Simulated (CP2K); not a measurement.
## Ti: 6 runs along one coordinate

System: Ti (P6₃/mmc, 2 atoms in the cell).
Method: Kohn-Sham DFT of a periodic cell, PBE, GTH-PBE with UZH-TZVP basis, no spin polarisation (CP2K 2026.2).

The 6 runs differ only in the geometry, by an even scaling of the cell at fixed fractional positions. The structure derives from an entry of the Crystallography Open Database.

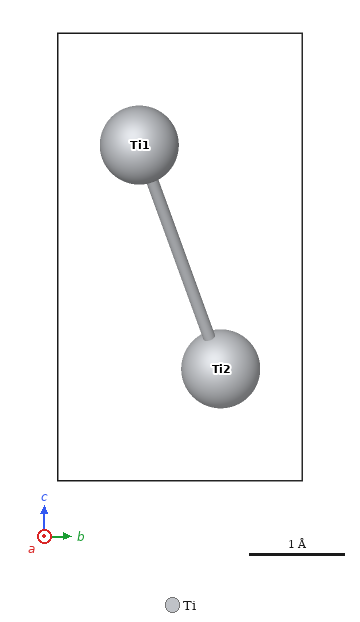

Figure 1. The structure of run 4 (ball-and-stick view of the cell of the calculation, along the a axis; atoms are numbered from 1 in the order of the input).

**Input of run 4**
```
&GLOBAL
  PROJECT ti_eos
  RUN_TYPE ENERGY_FORCE
  PRINT_LEVEL LOW
&END GLOBAL
&FORCE_EVAL
  METHOD QS
  STRESS_TENSOR ANALYTICAL
  &DFT
    BASIS_SET_FILE_NAME BASIS_MOLOPT_UZH
    POTENTIAL_FILE_NAME POTENTIAL_UZH
    WFN_RESTART_FILE_NAME previous-RESTART.kp
    &MGRID
      CUTOFF 450
      REL_CUTOFF 60
      NGRIDS 5
    &END MGRID
    &QS
      METHOD GPW
      EPS_DEFAULT 1.0E-10
    &END QS
    &KPOINTS
      SCHEME MONKHORST-PACK 10 10 6
      GAMMA_CENTERED T
      SYMMETRY T
      SYMMETRY_BACKEND SPGLIB
    &END KPOINTS
    &SCF
      SCF_GUESS RESTART
      EPS_SCF 1.0E-6
      MAX_SCF 100
      ADDED_MOS 16
      CHOLESKY OFF
      EPS_EIGVAL 1.0E-7
      &DIAGONALIZATION ON
        ALGORITHM STANDARD
      &END DIAGONALIZATION
      &MIXING ON
        METHOD BROYDEN_MIXING
        ALPHA 0.4
        BETA 1.5
        NBUFFER 8
      &END MIXING
      &SMEAR ON
        METHOD FERMI_DIRAC
        ELECTRONIC_TEMPERATURE 580.23
      &END SMEAR
    &END SCF
    &XC
      &XC_FUNCTIONAL
        &GGA_X_PBE
        &END GGA_X_PBE
        &GGA_C_PBE
        &END GGA_C_PBE
      &END XC_FUNCTIONAL
    &END XC
    &PRINT
      &KPOINTS ON
      &END KPOINTS
      &MULLIKEN ON
      &END MULLIKEN
      &MO ON
        ENERGIES T
        OCCUPATION_NUMBERS T
        &EACH
          QS_SCF 0
        &END EACH
        ADD_LAST NUMERIC
      &END MO
    &END PRINT
  &END DFT
  &SUBSYS
    &CELL
      ABC 2.9695369932 2.9695369932 4.7109942807
      ALPHA_BETA_GAMMA 90.0000000000 90.0000000000 119.9999999999
      PERIODIC XYZ
    &END CELL
    &COORD
      Ti  1.4847684967 0.8572314911 3.5332457105
      Ti  -0.0000000001 1.7144629825 1.1777485702
    &END COORD
    &KIND Ti
      BASIS_SET TZVP-MOLOPT-PBE-GTH-q12
      POTENTIAL GTH-PBE-q12
    &END KIND
    &PRINT
      &ATOMIC_COORDINATES ON
      &END ATOMIC_COORDINATES
      &CELL ON
      &END CELL
    &END PRINT
  &END SUBSYS
  &PRINT
    &FORCES ON
    &END FORCES
    &STRESS_TENSOR ON
    &END STRESS_TENSOR
  &END PRINT
&END FORCE_EVAL
```

Command:
```bash
OMP_NUM_THREADS=1 cp2k.psmp -i ti_eos.inp -o ti_eos.out
```

Lattice vectors (Å) and fractional positions of run 4:
```
   2.969537    0.000000    0.000000
  -1.484768    2.571694    0.000000
   0.000000    0.000000    4.710994
Ti  0.666667  0.333333  0.750000
Ti  0.333333  0.666667  0.250000
```

Run 5 has the same physical settings and fractional positions; its lattice vectors (Å) are:
```
   2.988820    0.000000    0.000000
  -1.494410    2.588394    0.000000
   0.000000    0.000000    4.741586
```

**Results, with one run withheld**

```tsv
run	volume per atom (Å³)	free energy per atom, from the lowest run given (meV)	pressure (GPa)
1	16.577	14.73	5.97
2	16.930	4.56	3.31
3	17.283	0.00	0.87
4	17.988	6.02	−3.37
5	18.341	?	?
6	18.694	28.89	−6.91
```

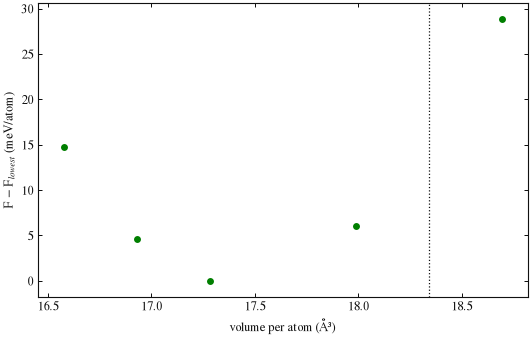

Figure 2. Free energy per atom of the runs given; the dotted line marks run 5.

Fit the runs given and predict run 5.

A cubic polynomial in V^(−2/3) (the Birch–Murnaghan form), fitted to the 5 runs given, misses them by at most 0.03 meV per atom. With x = V^(−2/3) − 0.14854 Å⁻², it reads F = −0.23049 − 400.04 x + 6.1399e+05 x² + 9334.9 x³ (meV per atom). At run 5 it gives 15.54 meV per atom, and the run itself gives 15.51. The slope of the fit gives a pressure −dF/dV of −5.22 GPa there, and the run prints −5.22 GPa. The fit has its minimum at 17.410 Å³ per atom, where V d²F/dV² gives 111 GPa. Cell shape and fractional positions are held, so this is the stiffness under even scaling; the relaxed bulk modulus wasn't computed.

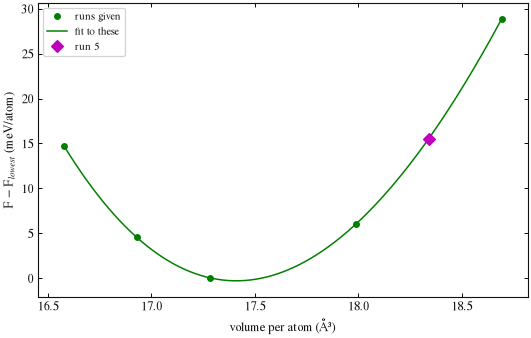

Figure 3. The fit and the withheld run.

**Some lines of the output (run 5)**
```
[...]
 CELL| Volume [angstrom^3]:                                            36.682072
 CELL_REF| Volume [angstrom^3]:                                        36.682072
                        Smear method:                                FERMI_DIRAC
  Step     Update method      Time    Convergence         Total energy    Change
  Fermi energy:                                                 0.37464365279704
  Total energy:                                              -116.13096950768544
  Total energy (extrapolated to T->0):                       -116.13060005821904
 MO| E(Fermi):            0.374644 a.u.         10.194572 eV
```

Timing: 6 timed runs behind this (PBE single point; inputs of 2 atoms) took 67 to 83 s of wall time each (median 71 s), on one thread of Arm Neoverse V1. The hosts were shared, so the times are rough.
